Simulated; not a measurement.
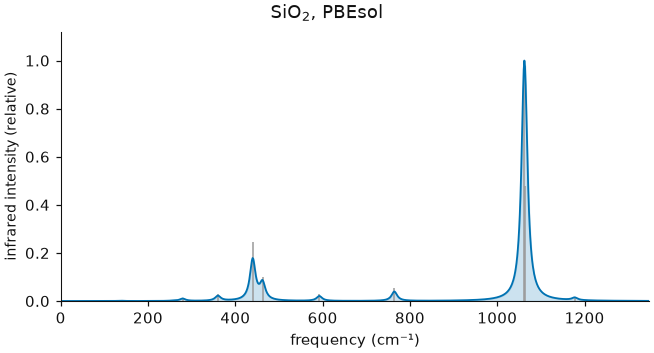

The picture above shows the infrared spectrum of the zone-centre phonons for SiO₂, space group P4_12_12 (No. 92). Lines are broadened by Lorentzians of 15 cm⁻¹ full width; the spectrum is scaled to its strongest line. These are zero-field (TO) frequencies; inactive modes don't show.

The given structure:
```yaml
crystal:
  lattice:
    - [5.03427, 0.00000, 0.00000]
    - [0.00000, 5.03427, 0.00000]
    - [0.00000, 0.00000, 7.02154]
  atoms:
    - { symbol: Si, position: [0.29726, 0.29726, 0.00000] }
    - { symbol: Si, position: [0.20274, 0.79726, 0.25000] }
    - { symbol: Si, position: [0.70274, 0.70274, 0.50000] }
    - { symbol: Si, position: [0.79726, 0.20274, 0.75000] }
    - { symbol: O, position: [0.23991, 0.10025, 0.17750] }
    - { symbol: O, position: [0.39975, 0.73991, 0.42750] }
    - { symbol: O, position: [0.76009, 0.89975, 0.67750] }
    - { symbol: O, position: [0.60025, 0.26009, 0.92750] }
    - { symbol: O, position: [0.73991, 0.39975, 0.57250] }
    - { symbol: O, position: [0.89975, 0.76009, 0.32250] }
    - { symbol: O, position: [0.26009, 0.60025, 0.07250] }
    - { symbol: O, position: [0.10025, 0.23991, 0.82250] }
```

How it was computed, with an electronic-structure code: perturbation theory at the zone centre of a relaxed insulator, optical modes (intensities summed over a level), dielectric tensors and Born charges, a negative frequency is imaginary, spin-unpolarised plane waves. Level: PBEsol.

- periodic directions: 3
- potentials: PAW
- wave cutoff: 420 eV
- k mesh: 4×4×4

### Which are the strongest infrared lines?

The strongest infrared line is at 1061.3 cm⁻¹, followed by 1064.3 (48 % of it), 439.8 (25 % of it) and 462.3 (10 % of it).

The PBEsol phonon run behind this took 94 s (wall time) on 4 threads of Arm Neoverse V1, with a peak memory of 1.5 GiB. The command was `dft run input.yaml --threads 4 --pin off --max-ram 7372MiB --backend cpu --events-out ev --progress --plain --runs-dir out`. The host was shared, so the time is rough. The program was a development build.
